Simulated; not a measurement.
**Two runs on Ta2Si**

System: Ta2Si (I4/mcm, 6 atoms in the cell).
Method of run A: DFT PBEsol, scalar-relativistic, plane waves, PAW, no spin polarisation.

The structure derives from a Materials Project entry. Text and figures count atoms from 1; the logs count them from 0 in places.

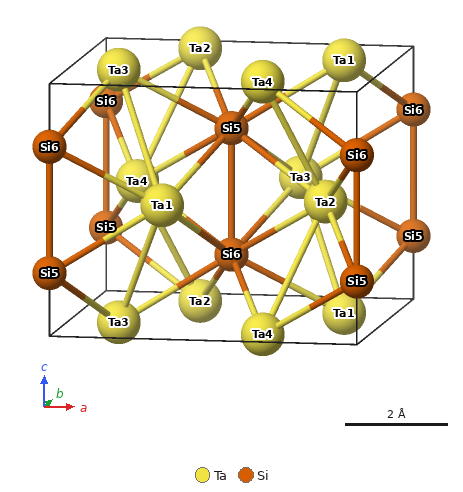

Fig. 1: The input geometry (ball-and-stick view of the cell 2 times as large as that of the calculation, set on its symmetry axes, seen slightly off an axis; atoms are numbered from 1 in the order of the input). Near neighbours in the crystal (not all of them lie inside the picture): Ta has 4 Si at 2.63 Å and 3 Ta at 2.86 to 2.94 Å; Si has 2 Si at 2.52 Å and 8 Ta at 2.63 Å.

### The input, run A
```yaml
crystal:
  lattice:
    - [-3.0877629443, 3.0877629443, 2.5236412193]
    - [3.0877629443, -3.0877629443, 2.5236412193]
    - [3.0877629443, 3.0877629443, -2.5236412193]
  atoms:
    - { symbol: Ta, position: [0.66359321, 0.83640679, 0.5] }
    - { symbol: Ta, position: [0.83640679, 0.33640679, 0.17281358] }
    - { symbol: Ta, position: [0.33640679, 0.16359321, 0.5] }
    - { symbol: Ta, position: [0.16359321, 0.66359321, 0.82718642] }
    - { symbol: Si, position: [0.25, 0.25, 0.0] }
    - { symbol: Si, position: [0.75, 0.75, 0.0] }
basis:
  ecutwfc: 500
  fft_grid_basis: typed
kpoints:
  mp_grid: { grid: [10, 10, 10] }
hamiltonian:
  xc: pbesol
  pseudopotentials: { kind: paw }
scf:
  occupations: { method: gaussian, width: 0.05 }
output:
  forces: true
  stress: true
  eigenvalues: true
  bader: true
  write_density: true
  volumetric_format: npy
  elf: true
```

Launched with:
```bash
dft run input.yaml --threads 2 --pin off --max-ram 4096MiB --backend cpu --events-out ev --progress --plain --runs-dir out
```

Hardware: 2 threads of Arm Neoverse V1, 24 GiB of memory available, shared host.

### Output, shortened to warnings, some set-up lines, iterations and results (run A)
```
Basis set: ecut = 500 eV, 2473 PW (Γ), exchange–correlation on 80×80×80 points (8 copies of the dense FFT grid, shifted against one another)
Symmetry: 16 space group operations
k-points: 102 of 1000
Initial density: superposition of atomic densities (neutral atoms: chi_scale 0, normalization atom), corrected by the library's trained network
[...]
SCF iter   1: F=—  HF=-40472.611595 eV  |F-HF|=—  |Δ(HF+E_count)|=         —  Δρ=3.49e-3  dr2=8.20e-3  ethr=1.77e-3  ⟨swp⟩=6.0  Hψ=15919  notcnv=0
SCF iter   2: F=—  HF=-40472.610664 eV  |F-HF|=—  |Δ(HF+E_count)|=   9.31e-4  Δρ=2.10e-3  dr2=2.83e-3  ethr=1.37e-5  ⟨swp⟩=2.2  Hψ=6113  notcnv=0  defer=1
SCF iter   3: F=—  HF=-40472.610288 eV  |F-HF|=—  |Δ(HF+E_count)|=   3.75e-4  Δρ=2.56e-4  dr2=8.94e-5  ethr=4.71e-6  ⟨swp⟩=2.0  Hψ=4944  notcnv=0  defer=1
SCF iter   4: F=—  HF=-40472.610268 eV  |F-HF|=—  |Δ(HF+E_count)|=   2.04e-5  Δρ=9.87e-5  dr2=1.12e-5  ethr=1.49e-7  ⟨swp⟩=2.0  Hψ=4861  notcnv=0  defer=1
SCF iter   5: F=—  HF=-40472.610265 eV  |F-HF|=—  |Δ(HF+E_count)|=   2.49e-6  Δρ=1.19e-5  dr2=1.66e-7  ethr=1.87e-8  ⟨swp⟩=2.0  Hψ=4971  notcnv=0  defer=1
SCF iter   6: F=-40472.610265 eV  HF=-40472.610265 eV  |F-HF|=1.24e-9  |Δ(HF+E_count)|=   2.41e-8  Δρ=2.12e-6  dr2=3.58e-9  ethr=1.67e-10  ⟨swp⟩=9.0  Hψ=14397  notcnv=0
SCF 1 converged in 6 iterations: F = -40472.610265 eV  dr2 = 3.58e-9
SCF converged after 6 iterations
Free energy (F): -40472.610265 eV
Harris-Foulkes:  -40472.610265 eV  (|F-HF|=1.24e-9)
Internal energy: -40472.606198 eV  (E = F + TS)
E sigma→0 (E₀):  -40472.608232 eV
Entropy (-TS):   -0.004067 eV (-0.678 meV/atom)
Fermi energy:    17.430351 eV
--- Per-component energies (eV) ---
  E_band       = -425.180041
  E_kinetic    = 1552.919975
  E_local      = -2498.045113  (includes V_loc(G=0)·N_el)
  E_nonlocal   = 119.124307
  E_hartree    = 891.434134
  E_xc         = -982.558876
  E_vxc        = -915.689385  (∫ρ·V_xc dr)
  E_paw        = -34088.306785  (= ΣΔE_a)
  E_vpaw       = -466.359515  (= ΣTr[D̂ρ^β])
  E_aug_tail   = 0.000315  (compensation charges beyond the density's cutoff)
  E_ewald      = -5468.091862
  E_core_change = 0.917707  (= ΣΔE_core)
  E_smearing   = -0.004067  (= −TS)
  E_closure    = -0.000000  (closes the sum)
  Σ components = -40472.610265   (vs F -40472.610265, Δ=0.00e0)
--- Forces (eV/Å), atoms counted from 1 ---
  atom   1  Ta     0.03897999    -0.03897999    -0.00000000
  atom   2  Ta     0.03897999     0.03897999     0.00000000
  atom   3  Ta    -0.03897999     0.03897999     0.00000000
  atom   4  Ta    -0.03897999    -0.03897999     0.00000000
  atom   5  Si    -0.00000000     0.00000000     0.00000000
  atom   6  Si     0.00000000     0.00000000     0.00000000
  max |Σ_I F_I| component: 5.55e-17 eV/Å
--- Stress (GPa, compression-positive) ---
       -3.479113       0.000000      -0.000000
        0.000000      -3.479113      -0.000000
       -0.000000      -0.000000      -2.422484
  P = ⅓ Tr σ = -3.1269 GPa (-31.269 kbar)
--- Bader charges: 6 sites ---
  site symbol  charge [e]  shift [e]
     0     Ta      0.5694     0.0013
     1     Ta      0.5694     0.0013
     2     Ta      0.5694     0.0013
     3     Ta      0.5694     0.0013
     4     Si     -1.1386     0.0025
     5     Si     -1.1391     0.0025
  estimated error of the sums over rays = 5.4e-4 e
```

Run B used a changed input.

### The two runs side by side

| quantity | run A | run B |
| --- | --- | --- |
| outcome | converged | converged |
| free energy per atom (eV) | −6745.4350 | −6745.4222 |
| energy per atom, smearing taken to zero (eV) | −6745.4347 | −6745.4219 |
| gap on the mesh (eV) | 0.00 | 0.00 |
| pressure (GPa) | −3.13 | −2.54 |
| largest force (eV/Å) | 0.055 | 1.563 |
| SCF iterations | 6 | 6 |
| irreducible k-points | 102 | 504 |
| plane waves at Γ | 2473 | 2473 |
| wall time (shared host) | 47 s | 2.3 min |

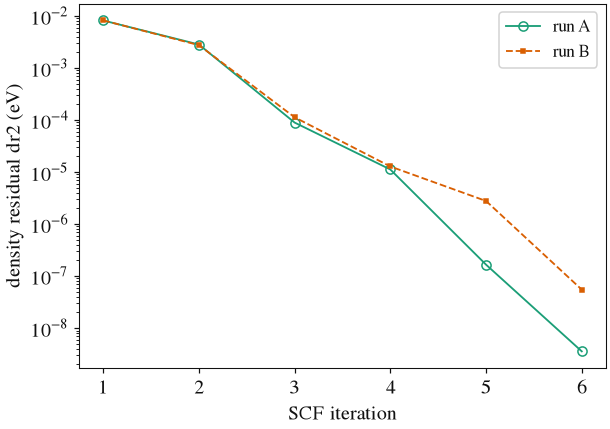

Fig. 2: Convergence of the two runs: density residual dr2 against the SCF iteration. Run A takes 6 iterations in all, and run B takes 6.

What was changed in the input?

The change (lines with − go, lines with + come):
```diff
-    - { symbol: Ta, position: [0.33640679, 0.16359321, 0.5] }
+    - { symbol: Ta, position: [0.3375486914, 0.1774954977, 0.5188856386] }
-  elf: true
```

With the same functional and potentials, run B lies 12.8 meV per atom higher. The pressure goes from −3.13 to −2.54 GPa. The largest force goes from 0.055 to 1.563 eV/Å. The number of SCF iterations is the same. The irreducible k-points go from 102 to 504. On the same kind of shared host run B took about 3 times as long.

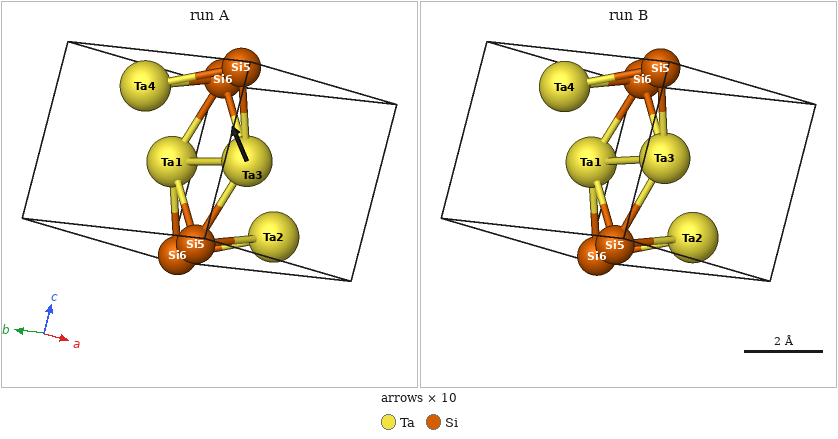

Fig. 3: The two input geometries at one scale (ball-and-stick view of the cell of the calculation, seen at an oblique angle). The black arrows on the first give the shifts of the atoms relative to the cell, magnified 10 times. The atom that moves furthest is Ta3 (0.10 Å). Si stays in place. The cell stays as it was. Among the contacts that change: Ta3–Si5 2.632 → 2.544 Å, Ta3–Si6 2.632 → 2.553 Å, Ta1–Ta3 2.857 → 2.914 Å.

### Output, shortened to warnings, some set-up lines, iterations and results (run B)
```
Basis set: ecut = 500 eV, 2473 PW (Γ), exchange–correlation on 80×80×80 points (8 copies of the dense FFT grid, shifted against one another)
Symmetry: 1 space group operations
k-points: 504 of 1000 (time reversal used)
Initial density: superposition of atomic densities (neutral atoms: chi_scale 0, normalization atom), corrected by the library's trained network
[...]
SCF iter   1: F=—  HF=-40472.534421 eV  |F-HF|=—  |Δ(HF+E_count)|=         —  Δρ=3.57e-3  dr2=8.23e-3  ethr=1.77e-3  ⟨swp⟩=6.1  Hψ=79220  notcnv=0
SCF iter   2: F=—  HF=-40472.533615 eV  |F-HF|=—  |Δ(HF+E_count)|=   8.05e-4  Δρ=2.14e-3  dr2=2.75e-3  ethr=1.37e-5  ⟨swp⟩=2.2  Hψ=29835  notcnv=0  defer=6
SCF iter   3: F=—  HF=-40472.533293 eV  |F-HF|=—  |Δ(HF+E_count)|=   3.22e-4  Δρ=2.73e-4  dr2=1.13e-4  ethr=4.59e-6  ⟨swp⟩=2.0  Hψ=24329  notcnv=0  defer=6
SCF iter   4: F=—  HF=-40472.533270 eV  |F-HF|=—  |Δ(HF+E_count)|=   2.34e-5  Δρ=1.02e-4  dr2=1.28e-5  ethr=1.88e-7  ⟨swp⟩=2.0  Hψ=24505  notcnv=0  defer=6
SCF iter   5: F=—  HF=-40472.533265 eV  |F-HF|=—  |Δ(HF+E_count)|=   4.58e-6  Δρ=3.49e-5  dr2=2.78e-6  ethr=2.13e-8  ⟨swp⟩=2.0  Hψ=24547  notcnv=0  defer=6
SCF iter   6: F=-40472.533265 eV  HF=-40472.533265 eV  |F-HF|=3.41e-8  |Δ(HF+E_count)|=   4.51e-7  Δρ=6.39e-6  dr2=5.50e-8  ethr=1.67e-10  ⟨swp⟩=8.7  Hψ=85316  notcnv=0
SCF 1 converged in 6 iterations: F = -40472.533265 eV  dr2 = 5.50e-8
SCF converged after 6 iterations
Free energy (F): -40472.533265 eV
Harris-Foulkes:  -40472.533265 eV  (|F-HF|=3.41e-8)
Internal energy: -40472.529466 eV  (E = F + TS)
E sigma→0 (E₀):  -40472.531365 eV
Entropy (-TS):   -0.003799 eV (-0.633 meV/atom)
Fermi energy:    17.416134 eV
--- Per-component energies (eV) ---
  E_band       = -425.518482
  E_kinetic    = 1553.366993
  E_local      = -2499.782737  (includes V_loc(G=0)·N_el)
  E_nonlocal   = 119.330068
  E_hartree    = 891.940132
  E_xc         = -982.701690
  E_vxc        = -915.866888  (∫ρ·V_xc dr)
  E_paw        = -34088.381967  (= ΣΔE_a)
  E_vpaw       = -466.445039  (= ΣTr[D̂ρ^β])
  E_aug_tail   = 0.000312  (compensation charges beyond the density's cutoff)
  E_ewald      = -5467.218284
  E_core_change = 0.917707  (= ΣΔE_core)
  E_smearing   = -0.003799  (= −TS)
  E_closure    = 0.000000  (closes the sum)
  Σ components = -40472.533265   (vs F -40472.533265, Δ=0.00e0)
--- Forces (eV/Å), atoms counted from 1 ---
  atom   1  Ta     0.31328267    -0.30860382    -0.02185267
  atom   2  Ta     0.22873229     0.04966460    -0.02539714
  atom   3  Ta    -1.50646037    -0.39819586     0.12310403
  atom   4  Ta    -0.02564974    -0.00849659    -0.02933586
  atom   5  Si     0.53044520     0.36052993    -0.33014384
  atom   6  Si     0.45965260     0.30509418     0.28362458
  max |Σ_I F_I| component: 7.56e-6 eV/Å
--- Stress (GPa, compression-positive) ---
       -1.342361       0.997887      -0.119981
        0.997888      -4.439294       0.036651
       -0.119981       0.036651      -1.847411
  P = ⅓ Tr σ = -2.5430 GPa (-25.430 kbar)
--- Bader charges: 6 sites ---
  site symbol  charge [e]  shift [e]
     0     Ta      0.5708     0.0013
     1     Ta      0.5674     0.0013
     2     Ta      0.5651     0.0018
     3     Ta      0.5636     0.0012
     4     Si     -1.1328     0.0028
     5     Si     -1.1340     0.0028
  estimated error of the sums over rays = 8.5e-4 e
```

For both runs: Spin–orbit coupling is left out, which matters for Ta.
